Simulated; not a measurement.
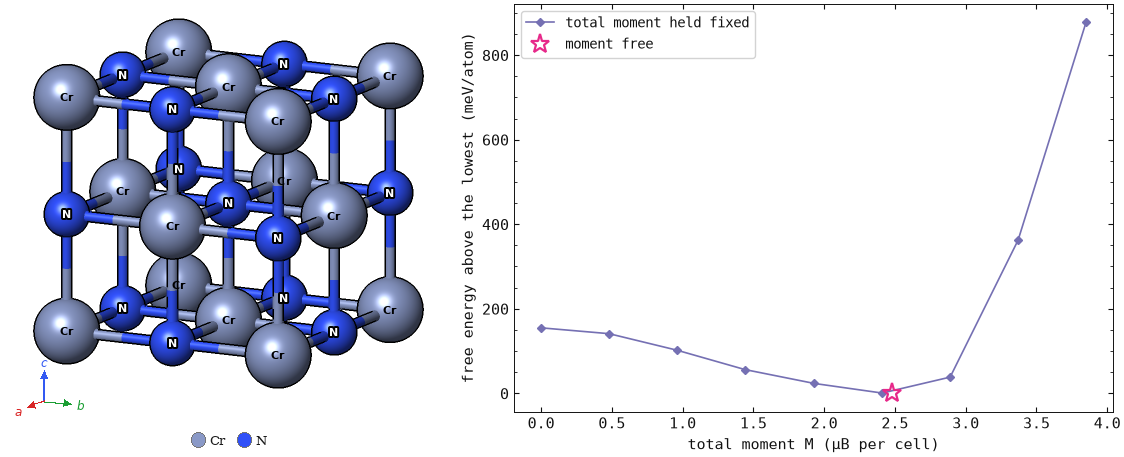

Beside the plot: the structure in its conventional cell.

Fixed-spin-moment scan.
The run: CrN (Fm-3m, 2 atoms in the cell), by the program, DFT, PBE, PAW, plane waves, scalar-relativistic; cutoff 420 eV, 8×8×8 k-mesh, Gaussian smearing of 0.1 eV, collinear spins.

Q: Which total moment is preferred in this cell?

A: Among the held moments the energy is lowest at M = 2.4 μB. The best free run ends at M = 2.5 μB, at or below every held value. Antiparallel orders weren't tried, and these are the states found from these starts; lower ones may exist.

Q: How far does the point at M = 0 lie above the minimum?

A: About 150 meV/atom. That run is non-magnetic, so this is the energy of forming the moments.

Cost: 11 timed runs behind this (inputs of 2 atoms) took 3.6 to 6 s of wall time each (median 5.1 s), on 2 threads (processor not recorded). The program was a development build.
